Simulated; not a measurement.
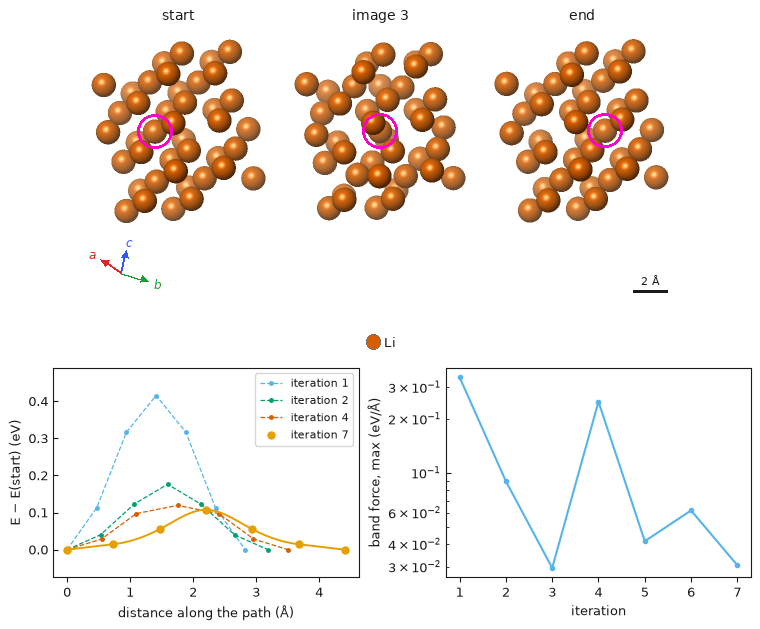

NEB run on a defect cell of composition Li with a Li vacancy (19 atoms in the cell). Images are numbered from 0 (start) to 6 (end). The plot follows the band through its iterations. The picture is a spheres-only view of the atoms within 5.6 Å of the middle of the path, seen from a free direction. The moving atom is ringed, with any periodic copies.

Theory: DFT PBE+D3(BJ), scalar-relativistic, plane waves, PAW.

Input file:
```yaml
crystal:
  lattice:
    - [6.2654480337, 2.0884826779, 4.1769653558]
    - [-6.2654480337, -2.0884826779, 4.1769653558]
    - [2.0884826779, -6.2654480337, -4.1769653558]
  atoms:
    - { symbol: Li, position: [0.1505230267, 0.054230472, 0.7047534987] }
    - { symbol: Li, position: [0.6092963602, 0.2076317728, 0.8041932041] }
    - { symbol: Li, position: [0.0965614313, 0.694896844, 0.8041932041] }
    - { symbol: Li, position: [0.1923682272, 0.3965614313, 0.6016645873] }
    - { symbol: Li, position: [0.3, 0.1, 0.4] }
    - { symbol: Li, position: [0.55, 0.85, 0.9] }
    - { symbol: Li, position: [0.6407852554, 0.5549486617, 0.6957339172] }
    - { symbol: Li, position: [0.754230472, 0.2494769733, 0.5037074452] }
    - { symbol: Li, position: [0.0034385687, 0.005103156, -0.0041932041] }
    - { symbol: Li, position: [0.2549486617, 0.7592147446, 0.5141634063] }
    - { symbol: Li, position: [0.345769528, 0.4505230267, 0.2962925548] }
    - { symbol: Li, position: [0.4592147446, 0.1450513383, 0.1042660828] }
    - { symbol: Li, position: [0.705103156, 0.9092963602, 0.6016645873] }
    - { symbol: Li, position: [0.8, 0.6, 0.4] }
    - { symbol: Li, position: [0.9076317728, 0.3034385687, 0.1983354127] }
    - { symbol: Li, position: [0.394896844, 0.7907036398, 0.1983354127] }
    - { symbol: Li, position: [0.4907036398, 0.4923682272, 0.9958067959] }
    - { symbol: Li, position: [0.8450513383, 0.9407852554, 0.2858365937] }
    - { symbol: Li, position: [0.9494769733, 0.645769528, 0.0952465013] }
basis:
  ecutwfc: 420
kpoints:
  mp_grid: { grid: [4, 4, 4] }
hamiltonian:
  xc: pbe
  dispersion: d3bj
scf:
  occupations: { method: gaussian, width: 0.1 }
output:
  forces: true
neb:
  images: 5
  f_tol: 0.05
  max_iterations: 60
  order_check: false
  final_atoms:
    - { symbol: Li, position: [0.0494769587, 0.3457697192, 0.8952466779] }
    - { symbol: Li, position: [0.5907039656, 0.1923684363, 0.7958068829] }
    - { symbol: Li, position: [0.1034384466, 0.7051029172, 0.7958068829] }
    - { symbol: Li, position: [0.1965615534, 0.3948970828, 0.6041931171] }
    - { symbol: Li, position: [0.2923684363, 0.0965615534, 0.4016644706] }
    - { symbol: Li, position: [0.559214763, 0.8450513, 0.904266063] }
    - { symbol: Li, position: [0.65, 0.55, 0.7] }
    - { symbol: Li, position: [0.740785237, 0.2549487, 0.495733937] }
    - { symbol: Li, position: [0.0076315637, 0.0034384466, -0.0016644706] }
    - { symbol: Li, position: [0.2505230413, 0.7542302808, 0.5047533221] }
    - { symbol: Li, position: [0.3549487, 0.459214763, 0.3141634629] }
    - { symbol: Li, position: [0.4457697192, 0.1505230413, 0.0962927606] }
    - { symbol: Li, position: [0.7092960344, 0.9076315637, 0.6041931171] }
    - { symbol: Li, position: [0.8051029172, 0.6092960344, 0.4016644706] }
    - { symbol: Li, position: [0.9, 0.3, 0.2] }
    - { symbol: Li, position: [0.4, 0.8, 0.2] }
    - { symbol: Li, position: [0.4948970828, 0.4907039656, 0.9983355294] }
    - { symbol: Li, position: [0.8542302808, 0.9494769587, 0.3037072394] }
    - { symbol: Li, position: [0.9450513, 0.640785237, 0.0858365371] }
```

Command:
```bash
dft run input.yaml --threads 4 --pin off --max-ram 9216MiB --backend cpu --events-out ev --progress --plain --runs-dir out
```

### Did the band converge, and can the barrier be trusted?

The run is converged, with reservations. The band converged in 7 iterations. The largest component of the band force went from 0.34 to 0.031 eV/Å. The climbing image converged on the top of the path. Its curvatures weren't checked. The first iteration put the highest image at 0.416 eV. The barrier is about 0.108 eV in both directions, with image 3 at the top; the ends have the same energy.

Limits of the set-up: the periodic images lie only 7.8 Å apart, so the values are limited by the cell's size.

The run took of the order of 19 core-minutes on a shared host.
